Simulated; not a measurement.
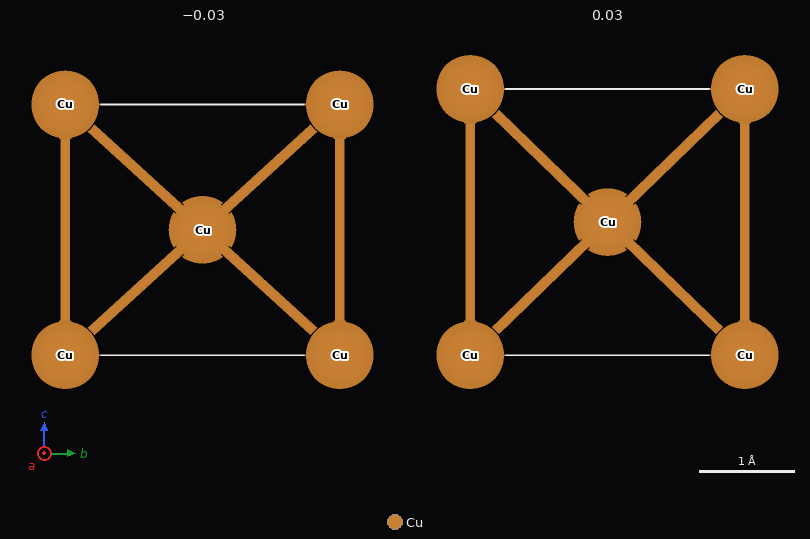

Solid Cu (set up in I4/mmm), under strain along c alone (the other axes held, atoms fixed by symmetry), with energies (extrapolated to zero smearing) counted from the relaxed crystal, which is the row at zero. The picture shows the first and the last member. A ball-and-stick model of the cell of the calculation, seen along the a axis.

Computed with an electronic-structure code: DFT PBEsol, scalar-relativistic, plane waves, PAW. (plane-wave cutoff 420 eV; k-point mesh 18 × 18 × 20; occupations gaussian; smearing width 0.1 eV; no spin polarisation)

| strain | energy (meV/atom) | a (Å) | c (Å) |
| --- | --- | --- | --- |
| −0.03 | 6.24 | 2.890 | 2.638 |
| −0.02 | 2.65 | 2.890 | 2.666 |
| −0.01 | ? | ? | ? |
| 0.0 | 0.00 | 2.890 | 2.720 |
| 0.01 | 0.73 | 2.890 | 2.747 |
| 0.02 | 2.70 | 2.890 | 2.774 |
| 0.03 | 5.77 | 2.890 | 2.802 |

Estimate the missing row from the others, and compare with the calculation.

A parabola through three neighbouring rows (−0.03, −0.02, 0.0) gives, with Lagrange weights, (−0.3333)(6.24) + (1.0000)(2.65) + (0.3333)(0.00) = 0.57 meV/atom. The calculation gives 0.59 meV/atom (a = 2.890 Å, c = 2.693 Å). The estimate is 0.02 meV/atom too low. From the first member to the last: Cu–Cu 2.638 → 2.802 Å, Cu–Cu 2.432 → 2.478 Å.

The whole series:

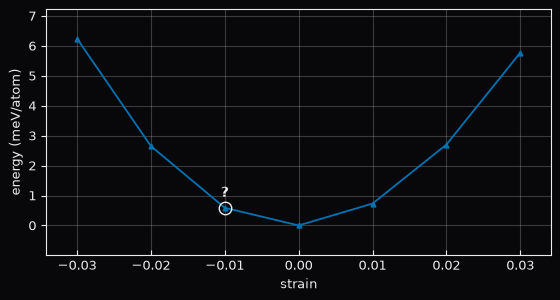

Whether another phase lies lower wasn't checked.

Timing: 7 of the runs behind this (PBEsol single point; inputs of 2 atoms) took 11 to 19 s of wall time each (median 14 s), on one thread of Arm Neoverse V1 or Arm Neoverse V2. Launch command: `dft run input.yaml --threads 1 --pin off --max-ram 2560MiB --backend cpu --events-out ev --progress --plain --runs-dir out`. The hosts were shared, and the program was a development build.
